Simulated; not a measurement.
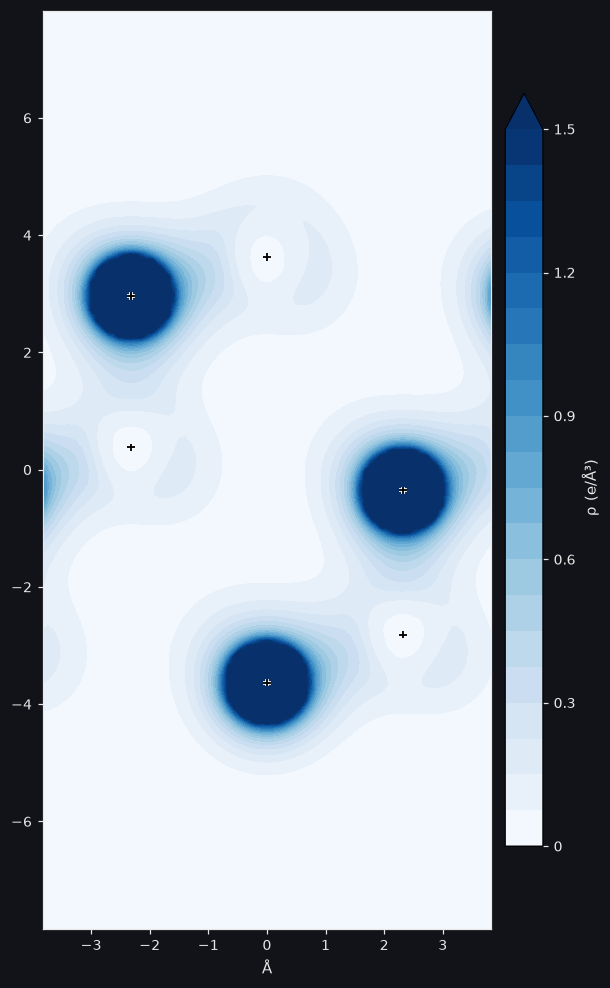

The valence charge density (pseudo) on a plane through atoms (crosses mark nuclei in the plane).

Computed with DFT PBEsol, scalar-relativistic, plane waves, PAW.

Candidates:
A. WSe$_{2}$, a = 3.27 Å, b = 3.27 Å, c = 16.66 Å, α = 90.00°, β = 90.00°, γ = 120.00°. Space group P-6m2; a cell that goes back to a database of computed crystals (as listed there, or changed since), not necessarily the ambient phase.
B. AlAs (slab), a = 4.01 Å, b = 4.01 Å, c = 24.37 Å, α = 90.00°, β = 90.00°, γ = 120.00°. Relaxed with some atoms or directions held in place (force components of up to 0.8 eV/Å remain).

Question: Which candidate gave the map?

Answer: Candidate B: AlAs on the (110) plane of the calculation cell, a cut from vacuum to vacuum, which holds As and Al. Al–As (2.41 Å): ρ is about 0.5 e/Å³ halfway. Al–As (2.46 Å): ρ at the midpoint is about 0.46 e/Å³.

Wall times: PBEsol cell relaxation (3 atoms), 20 s on 4 threads of Arm Neoverse V2; PBEsol relaxation (6 atoms), 37 s on 2 threads of Intel Xeon Platinum 8259CL (Skylake/Cascade Lake). Each time covers all that its run computed. The hosts were shared with other jobs. The program was a development build.
